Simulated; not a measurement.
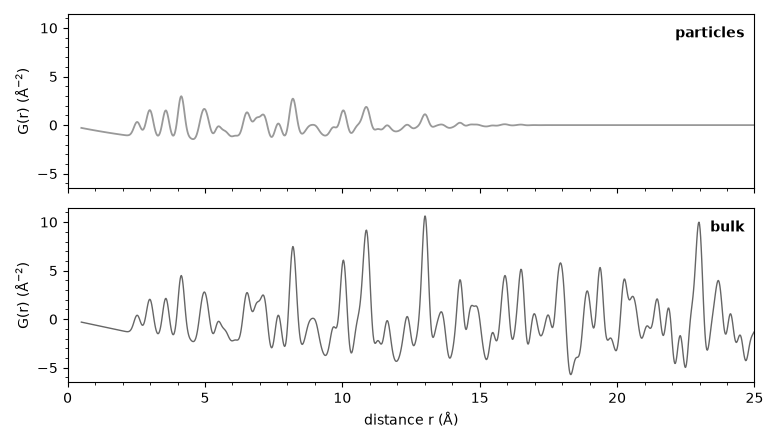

Computed X-ray G(r), with each pair weighted by the product of the atomic numbers (X-ray weights at Q = 0) and a uniform peak width σ = 0.12 Å, for spherical particles of EuMn2P2 with the bulk structure: the bulk G(r) is multiplied by the envelope of a sphere of diameter D, 1 − 3r/2D + r³/2D³, with no surface relaxation. The number density is 0.0478 atoms per Å³. Structure used: the input geometry of an electronic-structure calculation (not necessarily at equilibrium).

How large are the particles?

About 18 Å (1.8 nm): the signal is half of the bulk amplitude at r ≈ 6.2 Å and vanishes at r = D, fading from view somewhat earlier.

Roughly how many atoms does one particle hold?

About 150 (number density 0.0478 Å⁻³ times πD³/6).

The run behind this (5 atoms in its input) took 7.1 s on 2 threads (processor not recorded). The program was a development build.
